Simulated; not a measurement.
## LuZn17O18 (charge +1): geometry relaxation (part 2 of 2)

Continued. System: LuZn17O18 (defect cell, 36 atoms in the cell, total charge +1). Method: DFT PBEsol, scalar-relativistic, plane waves, PAW, no spin polarisation; cutoff 420 eV, 2×2×2 k-mesh, Gaussian smearing of 0.02 eV. The structure derives from a Materials Project entry. It belongs to a series of runs on one base structure; here: Lu_Zn, charge +1, atoms relaxed at the host's cell.

Output, continued:
```
  k-point 0: bands = ["-45.9965", "-17.0955", "-17.0955", "-17.0608", "-10.1744", "-9.7495", "-9.7495", "-9.7478", "-9.6247", "-9.5914", "-9.5914", "-9.5814", "-9.4805", "-9.4805", "-9.4260", "-9.3650", "-9.3621", "-9.3621", "-9.3244", "-9.2559", "-9.2559", "-9.2549", "1.6332", "1.6332", "1.6822", "1.6969", "1.6969", "1.7124", "1.7426", "1.7426", "1.7941", "1.9207", "2.0292", "2.0738", "2.0738", "2.0919", "2.0919", "2.1311", "2.1311", "2.1407",
      "2.1527", "2.2169", "2.2169", "2.2673", "2.2673", "2.2713", "2.3461", "2.3461", "2.3650", "2.3979", "2.4108", "2.4108", "2.4541", "2.4541", "2.4877", "2.4877", "2.4919", "2.5141", "2.5260", "2.5260", "2.5565", "2.5804", "2.5804", "2.6800", "2.6871", "2.6871", "2.6981", "2.7381", "2.7381", "2.8560", "2.8902", "2.8902", "3.0041", "3.0282", "3.0282", "3.2230", "3.2793", "3.2793", "3.3196", "3.3196",
      "3.3266", "3.3813", "3.3813", "3.3943", "3.4139", "3.4139", "3.4427", "3.4427", "3.4527", "3.4730", "3.4730", "3.4875", "3.4960", "3.5184", "3.5184", "3.5499", "3.5499", "3.5878", "3.5999", "3.6165", "3.6165", "3.6443", "3.6443", "3.6832", "3.6984", "3.6984", "3.7652", "3.9602", "3.9602", "4.0301", "4.0557", "4.0557", "4.1998", "4.2802", "4.4076", "4.4077", "4.4077", "4.4800", "4.4800", "4.6012",
      "4.6504", "4.6504", "4.7533", "4.8803", "4.8803", "4.9062", "5.1581", "5.1581", "5.2191", "5.2625", "5.2762", "5.2762", "5.4137", "5.4425", "5.4425", "5.7398", "5.7818", "5.7818", "5.9371", "5.9457", "5.9457", "5.9853", "6.0976", "6.0976", "6.2140", "6.2140", "6.2472", "6.3420", "6.3607", "6.3607", "6.4775", "6.5321", "6.6323", "6.6323", "6.6940", "6.6940", "6.8081", "6.8330", "7.0176", "7.0257",
      "7.0257", "7.0828", "7.0828", "7.1830", "7.1830", "7.2445", "7.7008", "7.7008", "9.7544", "12.0678", "12.0817", "12.0817", "12.5736", "12.7047", "12.7047", "12.9411", "13.3758", "13.3758", "13.4149", "13.6606", "13.6606", "14.4849", "14.4849", "14.7860", "15.3980", "15.3980", "15.6214", "15.6758", "15.6758", "15.7200", "15.8264", "15.9545", "15.9545", "16.0407", "16.0407", "16.2197", "16.4025", "16.4025", "16.6209", "16.7687",
      "16.7687", "16.8469", "16.9404", "16.9404"]
  k-point 1: bands = ["-45.9965", "-17.0955", "-17.0955", "-17.0608", "-10.1092", "-9.8677", "-9.7775", "-9.7748", "-9.6864", "-9.5440", "-9.5420", "-9.4932", "-9.4545", "-9.4528", "-9.4160", "-9.4157", "-9.3843", "-9.3684", "-9.3443", "-9.2637", "-9.2484", "-9.2329", "1.7304", "1.7586", "1.7590", "1.7673", "1.7830", "1.7869", "1.8017", "1.8093", "1.8223", "1.9005", "1.9146", "1.9185", "1.9387", "1.9426", "2.0250", "2.1436", "2.1560", "2.1670",
      "2.1978", "2.2170", "2.2283", "2.2569", "2.2605", "2.2726", "2.2918", "2.3160", "2.3179", "2.3457", "2.3541", "2.3657", "2.3743", "2.4067", "2.4284", "2.4404", "2.4797", "2.5033", "2.5042", "2.5512", "2.5663", "2.5745", "2.5958", "2.6305", "2.6616", "2.6738", "2.6952", "2.7036", "2.7198", "2.8260", "2.8466", "2.8741", "2.9436", "3.0714", "3.0965", "3.1455", "3.2821", "3.2904", "3.3198", "3.3333",
      "3.3572", "3.3798", "3.3925", "3.4171", "3.4248", "3.4480", "3.4481", "3.4693", "3.4731", "3.4942", "3.5060", "3.5188", "3.5277", "3.5489", "3.5557", "3.5602", "3.5614", "3.6029", "3.6243", "3.6277", "3.6559", "3.6711", "3.6739", "3.6999", "3.7087", "3.7597", "3.7713", "3.8624", "3.8625", "3.9471", "4.0357", "4.1298", "4.1439", "4.2269", "4.3316", "4.3379", "4.4578", "4.4806", "4.5691", "4.6012",
      "4.8233", "4.8268", "4.9503", "4.9821", "5.0692", "5.2056", "5.2201", "5.2865", "5.3030", "5.3521", "5.3543", "5.3803", "5.4245", "5.4850", "5.5544", "5.5733", "5.6192", "5.6313", "5.7511", "5.8287", "5.8289", "5.9127", "5.9730", "6.0224", "6.1818", "6.2035", "6.2777", "6.3335", "6.4082", "6.4644", "6.4731", "6.5567", "6.5632", "6.6466", "6.6859", "6.7179", "6.7241", "6.7902", "6.8157", "6.9583",
      "6.9833", "6.9911", "7.0423", "7.1054", "7.1638", "7.2758", "7.5168", "7.6105", "10.1767", "11.5270", "11.9684", "11.9957", "12.4603", "13.2139", "13.3384", "13.3906", "13.5171", "13.5611", "13.8053", "13.9570", "14.0862", "14.2257", "14.2578", "14.4106", "14.4978", "14.5825", "14.8870", "14.9304", "15.2982", "15.8244", "15.9311", "16.0698", "16.1195", "16.2941", "16.3665", "16.4245", "16.5470", "16.6057", "16.6251", "16.7448",
      "16.8354", "17.0919", "17.2773", "17.2833"]
--- Relaxed structure (3 steps of the walk, 3 accepted, 0 SCFs on fresh bases) ---
  F+E_penalty+E_count = -80502.07003827 eV   max|allowed force component| = 5.621e-3 eV/Å
  atoms:
    - { symbol: Lu, position: [0.280403834720481, 0.280403834720481, 0.9470705013871479] }
    - { symbol: Zn, position: [0.9387804292384594, 0.27687901822786776, 0.2829202500895482] }
    - { symbol: Zn, position: [0.6162535834228815, 0.9387804292384596, 0.9435456848945347] }
    - { symbol: Zn, position: [0.6162535834228813, 0.2768790182278677, 0.605447095905126] }
    - { symbol: Zn, position: [0.27687901822786776, 0.9387804292384594, 0.28292025008954813] }
    - { symbol: Zn, position: [0.9387804292384595, 0.6162535834228816, 0.9435456848945347] }
    - { symbol: Zn, position: [0.9434770337761138, 0.9434770337761137, 0.6101437004427803] }
    - { symbol: Zn, position: [0.6080750826011461, 0.6080750826011461, 0.2747417492678127] }
    - { symbol: Zn, position: [0.27687901822786765, 0.6162535834228814, 0.6054470959051259] }
    - { symbol: Zn, position: [0.21993708420373154, 0.5628397916691065, 0.22950645833577296] }
    - { symbol: Zn, position: [0.8875329332973642, 0.5564914044594154, 0.5541995999640309] }
    - { symbol: Zn, position: [0.5628397916691064, 0.2199370842037316, 0.229506458335773] }
    - { symbol: Zn, position: [0.5628397916691064, 0.5628397916691064, 0.8866037508703981] }
    - { symbol: Zn, position: [0.22101513242993448, 0.2210151324299345, 0.5485058023874471] }
    - { symbol: Zn, position: [0.8875329332973643, 0.8875329332973643, 0.22315807112608194] }
    - { symbol: Zn, position: [0.8818391357207804, 0.22101513242993454, 0.8876817990966013] }
    - { symbol: Zn, position: [0.5564914044594153, 0.8875329332973643, 0.5541995999640309] }
    - { symbol: Zn, position: [0.22101513242993442, 0.8818391357207805, 0.8876817990966012] }
    - { symbol: O, position: [0.14674317298502212, 0.14674317298502215, 0.8134098396516887] }
    - { symbol: O, position: [0.821401531345083, 0.15057802594860736, 0.15012259267309047] }
    - { symbol: O, position: [0.48345592600642384, 0.8214015313450831, 0.8172446926152741] }
    - { symbol: O, position: [0.48345592600642384, 0.15057802594860742, 0.4880681980117498] }
    - { symbol: O, position: [0.15057802594860736, 0.821401531345083, 0.15012259267309047] }
    - { symbol: O, position: [0.8214015313450831, 0.4834559260064238, 0.8172446926152741] }
    - { symbol: O, position: [0.8179234895759222, 0.8179234895759222, 0.48459015624258883] }
    - { symbol: O, position: [0.47950513912370735, 0.47950513912370735, 0.14617180579037395] }
    - { symbol: O, position: [0.1505780259486074, 0.48345592600642384, 0.4880681980117498] }
    - { symbol: O, position: [0.08559615320894323, 0.4388663641884605, 0.10553303085512707] }
    - { symbol: O, position: [0.7608224472466985, 0.4314787546867751, 0.42748911391336514] }
    - { symbol: O, position: [0.4388663641884605, 0.08559615320894323, 0.10553303085512707] }
    - { symbol: O, position: [0.4388663641884605, 0.4388663641884605, 0.7522628198756101] }
    - { symbol: O, position: [0.0947298033152448, 0.09472980331524483, 0.42702640893236654] }
    - { symbol: O, position: [0.7608224472466985, 0.7608224472466985, 0.09814542135344173] }
    - { symbol: O, position: [0.7603597422656998, 0.09472980331524489, 0.7613964699819116] }
    - { symbol: O, position: [0.4314787546867751, 0.7608224472466985, 0.4274891139133651] }
    - { symbol: O, position: [0.09472980331524483, 0.7603597422656998, 0.7613964699819115] }
```

Trajectory as extended XYZ (Å, eV, eV/Å), 3 frames, from step=1 to step=3:
```
36
Lattice="4.8458 -2.7977 -5.2139 -4.8458 -2.7977 -5.2139 0.0000 5.5954 -5.2139" Properties=species:S:1:pos:R:3:forces:R:3 step=1 energy=-80502.06863
Lu    0.0000    3.7303   -7.8660    0.0000   0.0000  -0.0177
Zn    3.2085   -1.8154   -7.8125   -0.0106  -0.0184  -0.0192
Zn   -1.5611    0.9268  -13.0265   -0.0106   0.0183  -0.0192
Zn    1.6473    0.8886   -7.8125   -0.0212   0.0000  -0.0192
Zn   -3.2085   -1.8154   -7.8125    0.0106  -0.0184  -0.0192
Zn    1.5611    0.9268  -13.0265    0.0106   0.0183  -0.0192
Zn    0.0000   -1.8651  -13.0193    0.0000   0.0000  -0.0091
Zn    0.0000   -1.8651   -7.7671    0.0000   0.0000  -0.0301
Zn   -1.6473    0.8886   -7.8125    0.0212   0.0000  -0.0192
Zn   -1.6627   -0.9052   -5.2765   -0.0016   0.0009   0.0215
Zn    1.6036   -0.9393  -10.4191   -0.0035  -0.0020   0.0138
Zn    1.6627   -0.9052   -5.2765    0.0016   0.0009   0.0215
Zn    0.0000    1.8103  -10.4905    0.0000  -0.0019   0.0215
Zn    0.0000    1.8327   -5.1675    0.0000   0.0179  -0.0054
Zn    0.0000   -3.7168  -10.4191    0.0000   0.0040   0.0138
Zn    3.2025    1.8813  -10.3814    0.0155  -0.0090  -0.0054
Zn   -1.6036   -0.9393  -10.4191    0.0035  -0.0020   0.0138
Zn   -3.2025    1.8813  -10.3814   -0.0155  -0.0090  -0.0054
O     0.0000    3.7303   -5.7821    0.0000   0.0000   0.1109
O     3.2517   -1.8786   -5.8504   -0.0138   0.0029   0.0025
O    -1.6375    0.9209  -11.0643    0.0094   0.0105   0.0025
O     1.6142    0.9577   -5.8504   -0.0044  -0.0134   0.0025
O    -3.2517   -1.8786   -5.8504    0.0138   0.0029   0.0025
O     1.6375    0.9209  -11.0643   -0.0094   0.0105   0.0025
O     0.0000   -1.8651  -11.0563    0.0000   0.0000  -0.0021
O     0.0000   -1.8651   -5.7568    0.0000   0.0000  -0.0077
O    -1.6142    0.9577   -5.8504    0.0044  -0.0134   0.0025
O    -1.7108   -0.8774   -3.2806   -0.0576   0.0333  -0.0381
O     1.5946   -0.9445   -8.4459    0.0102   0.0059   0.0171
O     1.7108   -0.8774   -3.2806    0.0576   0.0333  -0.0381
O     0.0000    1.7549   -8.4945    0.0000  -0.0665  -0.0381
O     0.0000    1.8616   -3.2175    0.0000  -0.0118   0.0098
O     0.0000   -3.7064   -8.4459    0.0000  -0.0117   0.0171
O     3.2275    1.8669   -8.4315   -0.0102   0.0059   0.0098
O    -1.5946   -0.9445   -8.4459   -0.0102   0.0059   0.0171
O    -3.2275    1.8669   -8.4315    0.0102   0.0059   0.0098
36
Lattice="4.8458 -2.7977 -5.2139 -4.8458 -2.7977 -5.2139 0.0000 5.5954 -5.2139" Properties=species:S:1:pos:R:3:forces:R:3 step=2 energy=-80502.06969
Lu    0.0000    3.7303   -7.8647    0.0000   0.0000   0.0010
Zn    3.2080   -1.8162   -7.8129   -0.0059  -0.0117  -0.0118
Zn   -1.5616    0.9277  -13.0268   -0.0072   0.0109  -0.0118
Zn    1.6463    0.8886   -7.8129   -0.0130   0.0007  -0.0118
Zn   -3.2080   -1.8162   -7.8129    0.0059  -0.0117  -0.0118
Zn    1.5616    0.9277  -13.0268    0.0072   0.0109  -0.0118
Zn    0.0000   -1.8651  -13.0195    0.0000   0.0000  -0.0083
Zn    0.0000   -1.8651   -7.7696    0.0000   0.0000  -0.0212
Zn   -1.6463    0.8886   -7.8129    0.0130   0.0007  -0.0118
Zn   -1.6624   -0.9053   -5.2775    0.0011  -0.0006   0.0133
Zn    1.6037   -0.9392  -10.4187   -0.0020  -0.0012   0.0060
Zn    1.6624   -0.9053   -5.2775   -0.0011  -0.0006   0.0133
Zn    0.0000    1.8107  -10.4914    0.0000   0.0013   0.0133
Zn    0.0000    1.8322   -5.1661    0.0000   0.0130  -0.0046
Zn    0.0000   -3.7170  -10.4187    0.0000   0.0023   0.0060
Zn    3.2020    1.8816  -10.3800    0.0112  -0.0065  -0.0046
Zn   -1.6037   -0.9392  -10.4187    0.0020  -0.0012   0.0060
Zn   -3.2020    1.8816  -10.3800   -0.0112  -0.0065  -0.0046
O     0.0000    3.7303   -5.7762    0.0000   0.0000   0.0345
O     3.2514   -1.8788   -5.8505   -0.0073   0.0001   0.0009
O    -1.6375    0.9213  -11.0644    0.0037   0.0062   0.0009
O     1.6139    0.9574   -5.8505   -0.0035  -0.0063   0.0009
O    -3.2514   -1.8788   -5.8505    0.0073   0.0001   0.0009
O     1.6375    0.9213  -11.0644   -0.0037   0.0062   0.0009
O     0.0000   -1.8651  -11.0562    0.0000   0.0000   0.0019
O     0.0000   -1.8651   -5.7592    0.0000   0.0000  -0.0016
O    -1.6139    0.9574   -5.8505    0.0035  -0.0063   0.0009
O    -1.7123   -0.8765   -3.2829   -0.0122   0.0071  -0.0148
O     1.5951   -0.9442   -8.4457    0.0063   0.0036   0.0110
O     1.7123   -0.8765   -3.2829    0.0122   0.0071  -0.0148
O     0.0000    1.7530   -8.4968    0.0000  -0.0141  -0.0148
O     0.0000    1.8607   -3.2162    0.0000  -0.0076   0.0088
O     0.0000   -3.7070   -8.4457    0.0000  -0.0073   0.0110
O     3.2267    1.8674   -8.4301   -0.0065   0.0038   0.0088
O    -1.5951   -0.9442   -8.4457   -0.0063   0.0036   0.0110
O    -3.2267    1.8674   -8.4301    0.0065   0.0038   0.0088
36
Lattice="4.8458 -2.7977 -5.2139 -4.8458 -2.7977 -5.2139 0.0000 5.5954 -5.2139" Properties=species:S:1:pos:R:3:forces:R:3 step=3 energy=-80502.07004
Lu    0.0000    3.7303   -7.8620    0.0000   0.0000   0.0056
Zn    3.2074   -1.8180   -7.8135   -0.0019  -0.0004  -0.0015
Zn   -1.5629    0.9290  -13.0274    0.0006   0.0018  -0.0015
Zn    1.6445    0.8890   -7.8135   -0.0013  -0.0014  -0.0015
Zn   -3.2074   -1.8180   -7.8135    0.0019  -0.0004  -0.0015
Zn    1.5629    0.9290  -13.0274   -0.0006   0.0018  -0.0015
Zn    0.0000   -1.8651  -13.0197    0.0000   0.0000  -0.0039
Zn    0.0000   -1.8651   -7.7734    0.0000   0.0000  -0.0050
Zn   -1.6445    0.8890   -7.8135    0.0013  -0.0014  -0.0015
Zn   -1.6616   -0.9058   -5.2780    0.0036  -0.0021  -0.0002
Zn    1.6042   -0.9390  -10.4186   -0.0005  -0.0003  -0.0044
Zn    1.6616   -0.9058   -5.2780   -0.0036  -0.0021  -0.0002
Zn    0.0000    1.8116  -10.4919    0.0000   0.0041  -0.0002
Zn    0.0000    1.8324   -5.1646    0.0000   0.0009   0.0005
Zn    0.0000   -3.7175  -10.4186    0.0000   0.0005  -0.0044
Zn    3.2022    1.8815  -10.3785    0.0008  -0.0005   0.0005
Zn   -1.6042   -0.9390  -10.4186    0.0005  -0.0003  -0.0044
Zn   -3.2022    1.8815  -10.3785   -0.0008  -0.0005   0.0005
O     0.0000    3.7303   -5.7713    0.0000   0.0000  -0.0033
O     3.2507   -1.8793   -5.8506    0.0007  -0.0002   0.0005
O    -1.6376    0.9222  -11.0645   -0.0005  -0.0005   0.0005
O     1.6131    0.9571   -5.8506    0.0002   0.0007   0.0005
O    -3.2507   -1.8793   -5.8506   -0.0007  -0.0002   0.0005
O     1.6376    0.9222  -11.0645    0.0005  -0.0005   0.0005
O     0.0000   -1.8651  -11.0558    0.0000   0.0000   0.0051
O     0.0000   -1.8651   -5.7623    0.0000   0.0000  -0.0011
O    -1.6131    0.9571   -5.8506   -0.0002   0.0007   0.0005
O    -1.7119   -0.8768   -3.2848    0.0046  -0.0027   0.0005
O     1.5959   -0.9437   -8.4455    0.0017   0.0010   0.0032
O     1.7119   -0.8768   -3.2848   -0.0046  -0.0027   0.0005
O     0.0000    1.7536   -8.4987    0.0000   0.0053   0.0005
O     0.0000    1.8593   -3.2143    0.0000   0.0013   0.0031
O     0.0000   -3.7080   -8.4455    0.0000  -0.0020   0.0032
O     3.2255    1.8680   -8.4283    0.0011  -0.0007   0.0031
O    -1.5959   -0.9437   -8.4455   -0.0017   0.0010   0.0032
O    -3.2255    1.8680   -8.4283   -0.0011  -0.0007   0.0031
```

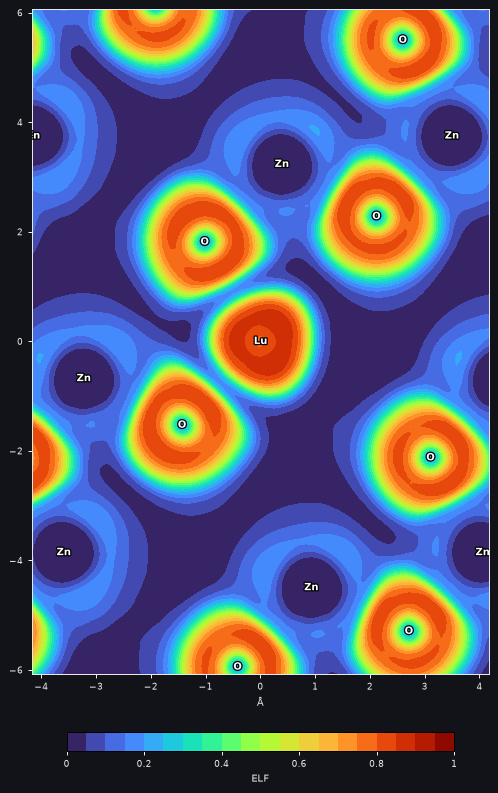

*ELF on the (101̄) plane of the calculation cell.*

Zn–O (1.96 Å): the ELF is about 0.25 at the midpoint. Lu–O (2.09 Å): the ELF peaks at about 0.85 in the valence shell of O, 0.6 Å from its nucleus, and drops to about 0.15 between the two atoms. The strong features right at Lu lie inside the PAW spheres (semicore, d or f shells) and say nothing about bonding. The fields are those of the smooth PAW valence density.

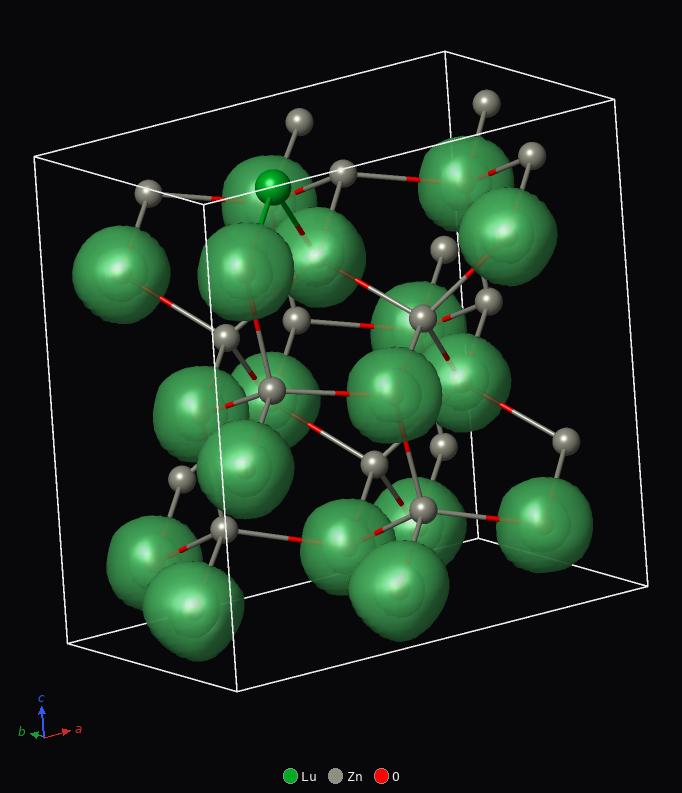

*Isosurface of the electron localisation function at 0.75 (green), seen slightly off an axis. Core shells and regions of very low density are left out. Sticks mark near contacts. The outline is the calculation cell.*

Values along some short contacts: Zn–O (1.94 Å): the ELF is about 0.25 at the midpoint. Lu–O (2.08 Å): the ELF peaks at about 0.85 in the valence shell of O, 0.6 Å from its nucleus, and drops to about 0.20 between the two atoms.

The PBEsol relaxation behind this (36 atoms in its input) took 21 s (wall time) on 8 threads of Arm Neoverse V1, with a peak memory of 1.2 GiB. The command was `dft run input.yaml --threads 8 --pin off --max-ram 16384MiB --backend cpu --events-out ev --progress --plain --runs-dir out`. The machine was shared with other jobs. The program was a development build.
